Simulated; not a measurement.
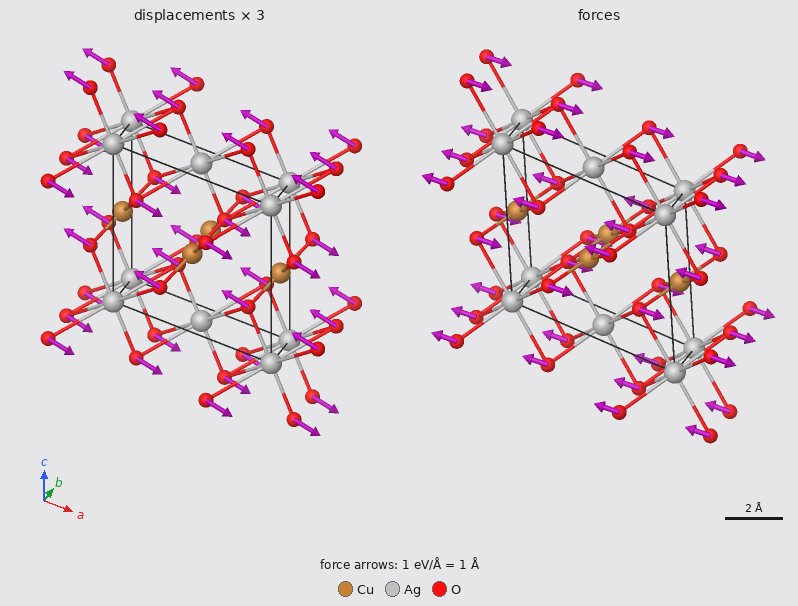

Left: a crystal of CuAgO2 (set up in C2/m) in its unrelaxed database cell, with purple arrows for the displacements applied to it (without the part that the change of the cell carries along). Right: the displaced structure with the computed forces. Besides, the cell is strained by +6.3 % along [2 0 −1], +5.8 % along b, −5.8 % along [2 0 3] (volume +6.0 %). Style: ball-and-stick. Shown: the conventional cell (2 times the calculation's cell), slightly off an axis. Lengths and directions refer to the drawn axes.

Theory: DFT PBEsol, scalar-relativistic, plane waves, PAW. (plane-wave cutoff 420 eV; k-point mesh 16 × 16 × 8; occupations gaussian; smearing width 0.1 eV; no spin polarisation)

Describe the distortion and the response.

Answer. The O atoms are displaced by 0.37 Å relative to the cell. No relaxation follows. The energy rises by 179 meV per atom. The pressure goes from −4.0 to −16.2 GPa. The principal stresses (compression positive) are −9.9 GPa along [1 0 −3], −18.4 GPa along [3 0 2], −20.2 GPa along b. The largest forces, 0.98 eV/Å, act on 2 O atoms of the calculation's cell. The forces point straight back along the displacements (cosine −0.97). Both are metals. Some distances before and after: Ag–O 2.208 → 2.610 Å, Ag–O 2.717 → 2.522 Å, Cu–O 1.866 → 1.975 Å. The space group stays C2/m (No. 12).

Time and hardware: of two timed runs behind this (PBEsol single point; inputs of 4 atoms), the shorter took 48 s of wall time and the longer 55 s, on one thread of Arm Neoverse V2. Launch command: `dft run input.yaml --threads 1 --pin off --max-ram 2560MiB --backend cpu --events-out ev --progress --plain --runs-dir out`. The hosts were shared, and the program was a development build.
